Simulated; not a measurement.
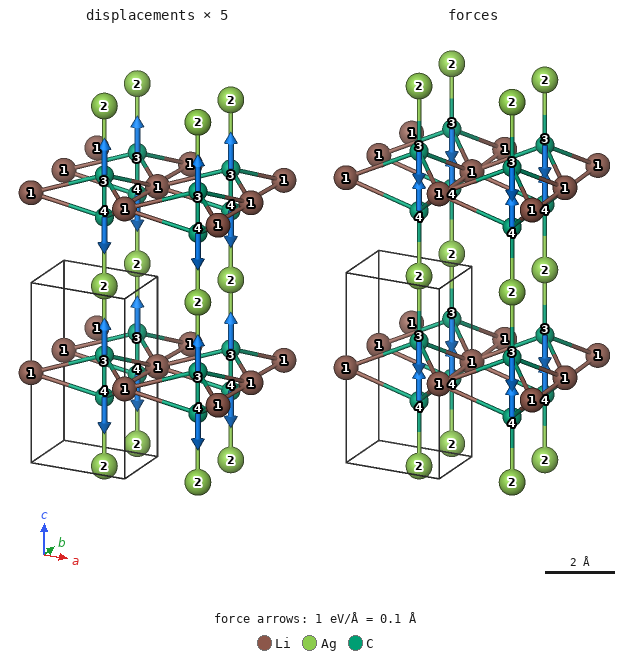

Left: a symmetric starting cell of LiAgC$_{2}$, with blue arrows for the displacements applied to it (without the part that the change of the cell carries along). Right: the displaced structure with the computed forces. Besides, the cell is strained by +5.5 % along c and −0.5 % across it (volume +4.6 %). The picture is a ball-and-stick view of the cell of the calculation, repeated 2 × 2 × 2 with one cell outlined, seen slightly off an axis.

Method: DFT PBE, scalar-relativistic, plane waves, PAW. (plane-wave cutoff 420 eV; k-point mesh 9 × 9 × 6; occupations gaussian; smearing width 0.02 eV; no spin polarisation)

### How do the forces relate to the distortion?

The C atoms are displaced by 0.22 Å relative to the cell: C4 0.22 Å along −c. No relaxation follows. The starting cell wasn't computed here and needn't be at equilibrium, so the pressure needn't be due to the change alone. The pressure is −9.9 GPa (not all of it need come from the change, since the unchanged cell can be under pressure at this level too). The principal stresses (compression positive) are −30.3 GPa along c and 0.3 GPa across it. The largest forces, 10 eV/Å, act on C3 and C4; on C3 it points along −c. The forces point straight back along the displacements (cosine −1.00). Among the bonded contacts that change: C–C 1.249 → 1.766 Å, Ag–C 2.053 → 1.943 Å, C–Li 2.304 → 2.378 Å. The space group stays P-6m2 (No. 187).

Timing: the PBE single point behind this (4 atoms in its input) took 15 s on one thread (processor not recorded). The program was a development build.
